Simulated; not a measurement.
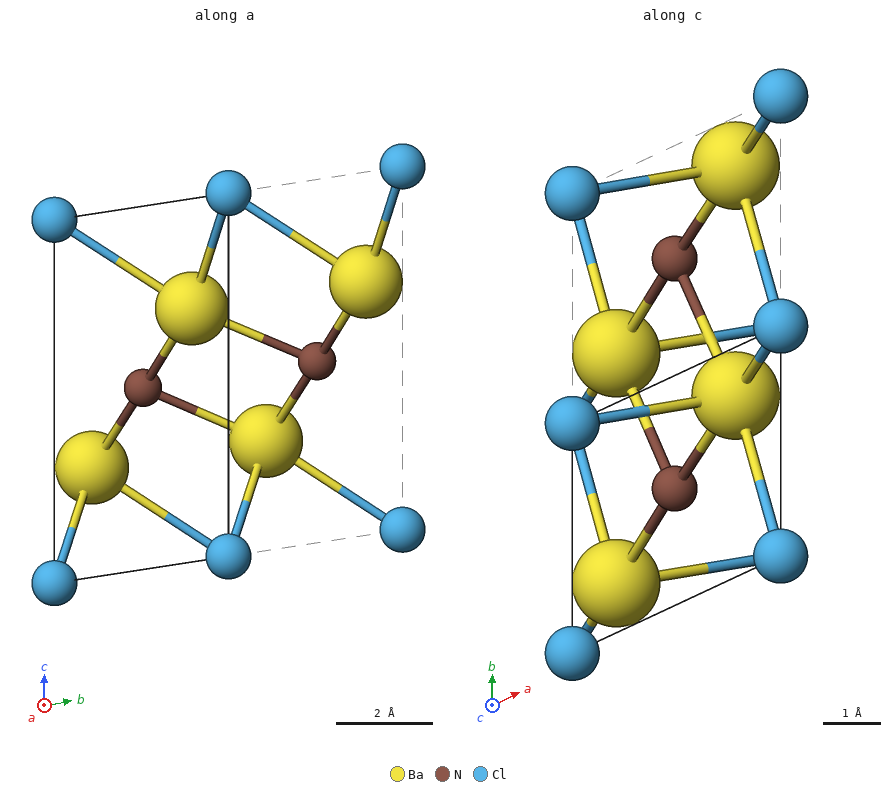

This ball-and-stick model is shown along the a axis and along the c axis. One unit cell is drawn solid; the view covers 1×2×1 cells.

Ba$_{2}$NCl, a = 4.16 Å, b = 4.16 Å, c = 7.87 Å, α = 76.05°, β = 76.05°, γ = 62.84°.

Calculation details: DFT PBE, scalar-relativistic, plane waves, PAW; a cutoff energy of 420 eV, k-points about 0.20 Å⁻¹ apart, Gaussian smearing of 0.02 eV, no spin polarisation.

What is the electronic character?

A semiconductor at this level, with a gap of 1.05 eV on the k-mesh (the true edges may lie between mesh points, so the gap can be somewhat smaller).

What pressure does the calculation give for this cell?

The computed pressure is -1.3 GPa (stretched: it would shrink). The stress isn't hydrostatic: its largest component is 3.5 GPa in size.

It goes back to a structure listed in the Materials Project. The cell was then strained or its atoms displaced on purpose. An electronic-structure calculation with the program was run on it.

Cost: the PBE single point behind this (4 atoms in its input) needed 50 s of wall time on one thread (processor not recorded). The command was `dft run input.yaml --threads 1 --pin off --max-ram 1331MiB --backend cpu --events-out ev --progress --plain --runs-dir out`. The program was a development build.
